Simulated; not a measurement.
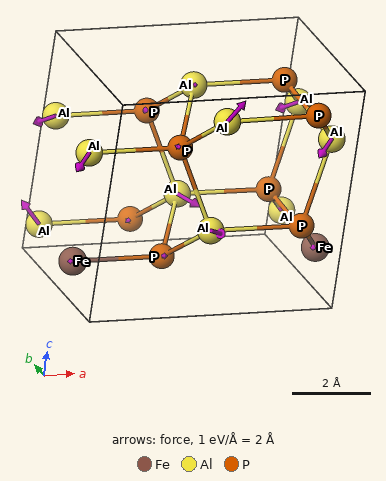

Starting geometry of a defect cell of composition Al7FeP8 (cell charge −1) with the computed forces as purple arrows. The picture is a ball-and-stick view of the cell of the calculation, seen slightly off an axis.

Case: Fe on a Al site (b), charge -1, atoms relaxed at the host's cell.

Theory: DFT PBE, scalar-relativistic, plane waves, PAW.

Input file:
```yaml
crystal:
  lattice:
    - [0.0, 0.0, 6.380724863]
    - [-7.7753500414, -1.0e-10, 0.0]
    - [3.8876750208, -6.7336506592, 0.0]
  atoms:
    - { symbol: Fe, position: [0.0009541394, 0.3333333333, 0.1666666667], spin: 4.0 }
    - { symbol: Al, position: [-0.0001483189, 0.3329770586, 0.6664885293] }
    - { symbol: Al, position: [-0.0001483189, 0.8335114707, 0.1670229414] }
    - { symbol: Al, position: [-0.0001483189, 0.8335114707, 0.6664885293] }
    - { symbol: Al, position: [0.5005337703, 0.1672041047, 0.3327958953] }
    - { symbol: Al, position: [0.5005337703, 0.1672041047, 0.8344082093] }
    - { symbol: Al, position: [0.5005337703, 0.6655917907, 0.3327958953] }
    - { symbol: Al, position: [0.4996356827, 0.6666666667, 0.8333333333] }
    - { symbol: P, position: [0.3676588109, 0.3333333333, 0.1666666667] }
    - { symbol: P, position: [0.3753767338, 0.3330757534, 0.6665378767] }
    - { symbol: P, position: [0.3753767338, 0.8334621233, 0.1669242466] }
    - { symbol: P, position: [0.3753767338, 0.8334621233, 0.6665378767] }
    - { symbol: P, position: [0.8765735856, 0.1690697753, 0.3309302247] }
    - { symbol: P, position: [0.8765735856, 0.1690697753, 0.8381395506] }
    - { symbol: P, position: [0.8765735856, 0.6618604494, 0.3309302247] }
    - { symbol: P, position: [0.8747440548, 0.6666666667, 0.8333333333] }
  host:
    lattice:
      - [3.8876750207, 0.0, 0.0]
      - [-1.9438375104, 3.3668253296, 0.0]
      - [0.0, 0.0, 6.380724863]
    atoms:
      - { symbol: Al, position: [0.3333333333, 0.6666666667, 4.36914e-05] }
      - { symbol: Al, position: [0.6666666667, 0.3333333333, 0.5000436914] }
      - { symbol: P, position: [0.3333333333, 0.6666666667, 0.3749563086] }
      - { symbol: P, position: [0.6666666667, 0.3333333333, 0.8749563086] }
total_charge: -1
basis:
  ecutwfc: 420
  xc_grid: 2
kpoints:
  mp_grid: { grid: [3, 3, 3], shift: [0.0, 0.0, 0.0] }
hamiltonian:
  xc: pbe
scf:
  occupations: { method: gaussian, width: 0.01 }
output:
  forces: true
  stress: false
  eigenvalues: true
  populations: true
  charged_corrections:
    defect_position: [4.369e-05, 0.33333333, 0.16666667]
    epsilon: [[10.2218, 0.0, 0.0], [0.0, 10.2218, 0.0], [0.0, 0.0, 10.9909]]
  write_density: true
  write_potential: true
  elf: true
  volumetric_format: npy
magnetization:
  spin_polarized: true
relax:
  adjacent_minimum: "off"
  f_tol: 0.025
  max_steps: 45
```

Command:
```bash
dft run input.yaml --threads 4 --pin off --max-ram 8192MiB --backend cpu --events-out ev --progress --plain --runs-dir out
```

### What follows when this structure is relaxed?

It isn't relaxed: the largest force vector, on Al atoms, is 0.42 eV/Å. The atoms end up moving mostly along the starting forces (cosine between the two patterns 0.87). Over 2 geometry steps the energy falls by 43.4 meV per cell of the calculation. Largest force component: 0.34 eV/Å at the start, 0.017 eV/Å at the end. The largest moves, 0.042 Å, are those of Al2, Al3 and Al4. Al3 goes along [−2 1 2]. By element the largest moves are Al 0.042 Å, P 0.019 Å, Fe 0.018 Å. The lattice vectors keep their values. Some distances before and after: Al2–P16 2.385 → 2.404 Å, Al2–P13 2.393 → 2.374 Å, Al5–P13 2.400 → 2.382 Å, Al2–P10 2.396 → 2.414 Å. Bond angles that change, for instance: P13–Al2–P14 111.0° → 113.4°. Cost: 41 s on 4 threads of Arm Neoverse V1, on a shared host, peak memory 0.88 GiB.

Limits of the set-up: the periodic images lie only 6.4 Å apart, so the values are limited by the cell's size; the cell is charged, on a uniform background, and energies carry no finite-size correction.
